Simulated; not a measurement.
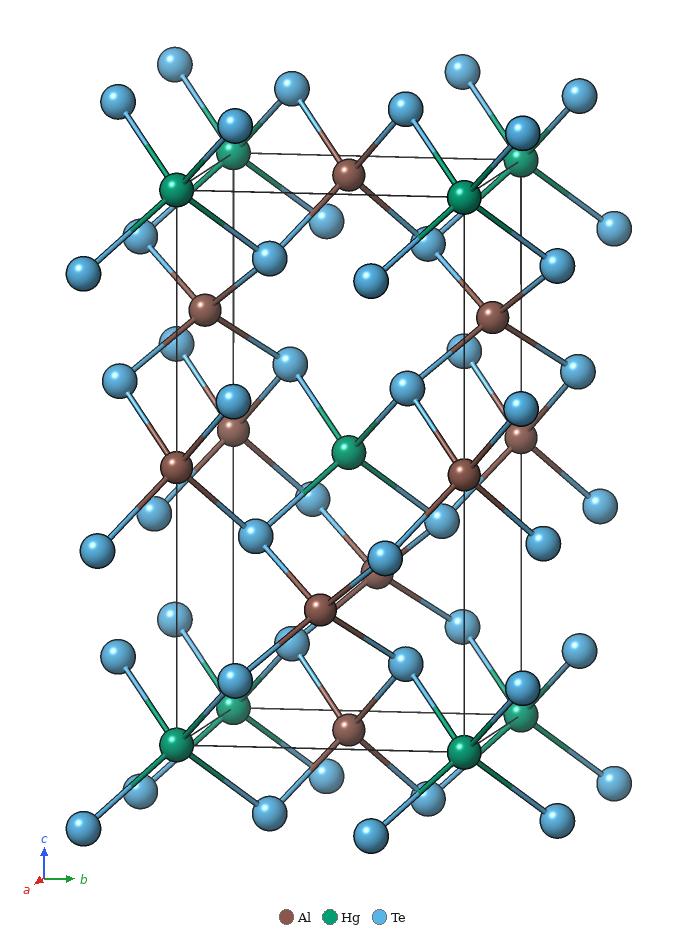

Ball-and-stick drawing of the structure, looking slightly off an axis. The conventional unit cell is drawn as a box. Bonds that leave the box are completed with the atoms at their other ends.

Al2HgTe4, space group I-4 (No. 82), a = 6.231 Å, b = 6.231 Å, c = 11.894 Å, α = 90.00°, β = 90.00°, γ = 90.00°. The initial geometry was a structure as deposited in the Crystallography Open Database. Earlier steps of the study may have refined or changed the cell and positions. It went into a calculation with the program.

This one geometry was computed with an electronic-structure code (DFT, plane waves, PAW) at five levels of theory: HSE06, PBE, PBE0, r2SCAN and PBE with spin-orbit coupling. It was relaxed beforehand with r2SCAN.

### How does the band gap change with the level of theory?

PBE with spin-orbit coupling: a gap of 0.93 eV, direct; PBE: a gap of 1.19 eV, direct; r2SCAN: a gap of 1.55 eV, direct; HSE06: a gap of 1.92 eV, direct; PBE0: a gap of 2.54 eV, direct.

### Collect the results in a table.

| level | cutoff (eV) | k-mesh of the run's cell | gap (eV) | pressure (GPa) |
| --- | --- | --- | --- | --- |
| HSE06 | 420 | 4×4×4 | 1.92 | -0.3 |
| PBE | 420 | 6×6×6 | 1.19 | 1.1 |
| PBE0 | 420 | 4×4×4 | 2.54 | -0.4 |
| r2SCAN | 500 | 6×6×6 | 1.55 | 0.0 |
| PBE with spin-orbit coupling | 420 | 6×6×6 | 0.93 | 1.0 |

Gaps are taken on the k-mesh, the band path or extra points of each run.

Timing: 5 timed runs behind this (inputs of 7 atoms) needed 5.8 to 76 s of wall time each (median 32 s), on 2 threads of AMD EPYC 7R13 (Zen 3), plus one NVIDIA H100 GPU for 3 of the runs. For example: PBE band structure, 31 s on 2 threads; PBE0 single point, 76 s on one NVIDIA H100 GPU, with 2 threads. The times give a sense of scale, and aren't a controlled comparison. The hosts were shared, and the program was a development build.
